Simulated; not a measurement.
System: rocksalt CaO, space group Fm-3m (No. 225), 2 atoms in the primitive cell, in a cell relaxed beforehand; cubic a = 4.767 Å. Here the cell is stretched along z by ±0.5 %, with x and y held, and the atoms are carried along without relaxing. Method: PBEsol, built-in PAW set, no spin polarisation, no spin-orbit coupling, 10×10×10 k mesh, 420 eV cutoff, fixed occupations.

Unstrained, the conduction levels that are followed lie 3.54 eV (X) and 4.78 eV (Γ) above the valence top at Γ.

Question: How will the band edges respond?

Answer: For each 1 % of strain: +27 meV at X [001], −6 meV at X [100]/[010] and −83 meV at Γ. For the X valleys E[001] − E[100] = Ξu (εzz − εxx), and the splitting is +32 meV for 1 %, so Ξu = 3.2 eV. The threefold valence top splits at 27 meV for each 1 % of strain; under tension the single level lies below the pair. With E(single) − E(pair) = 3b (εzz − εxx), b = −0.90 eV.

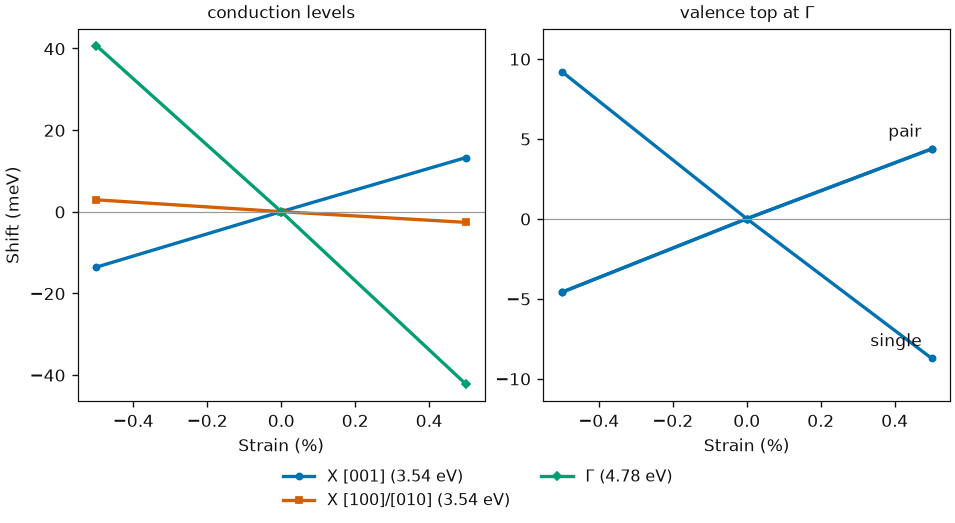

Shifts of the lowest conduction level at the points named, against the centre of the valence top at Γ (unstrained energies in the legend), and the splitting of that top about its centre. Directions are on the cubic axes.

The PAW data sets were made with another functional. LDA, GGA and most meta-GGA functionals understate gaps. Spin-orbit coupling, left out here, splits this threefold top even without strain.

Cost: 3 timed runs behind this (inputs of 2 atoms) took 1.1 to 2 s of wall time each, on one thread of Arm Neoverse V2. Launch command: `dft run input.yaml --threads 1 --pin off --max-ram 3072MiB --backend cpu --events-out ev --progress --plain --runs-dir out`. The hosts were shared, so the times are rough. The program was a development build.
